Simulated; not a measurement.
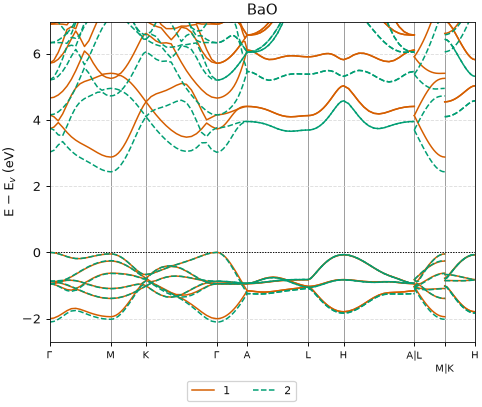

Band structures of NiAs-type BaO, space group P6_3/mmc, 4 atoms in the cell (a = 3.819 Å, c = 6.654 Å (hexagonal axes)), by two methods on the same cell. Each is counted from its own valence-band top.

Which curve is which? The methods: r2SCAN, PBEsol.

Answer. 1 is r2SCAN; 2 is PBEsol. r2SCAN gives a gap of 2.88 eV along the path and PBEsol gives a gap of 2.43 eV along the path.

Settings. r2SCAN: built-in PAW, no spin polarisation, no spin-orbit coupling, 8×8×4 k mesh, 500 eV cutoff, Fermi-Dirac smearing of 0.05 eV. PBEsol: built-in PAW, no spin polarisation, no spin-orbit coupling, 8×8×4 k mesh, 420 eV cutoff, Fermi-Dirac smearing of 0.05 eV.

The cell is at −4 GPa in PBEsol and −2 GPa in r2SCAN. Spin-orbit coupling is left out, which matters for Ba. The PAW data sets were made with another functional. LDA, GGA and most meta-GGA functionals understate gaps. The usual form of BaO is rocksalt.

Wall-clock times with 4 atoms in the input: PBEsol band structure, 7.5 s; r2SCAN band structure, 13 s. They ran on one thread of Intel Xeon at 2.3 GHz. Each time covers all that its run computed. The hosts were shared, and the program was a development build.
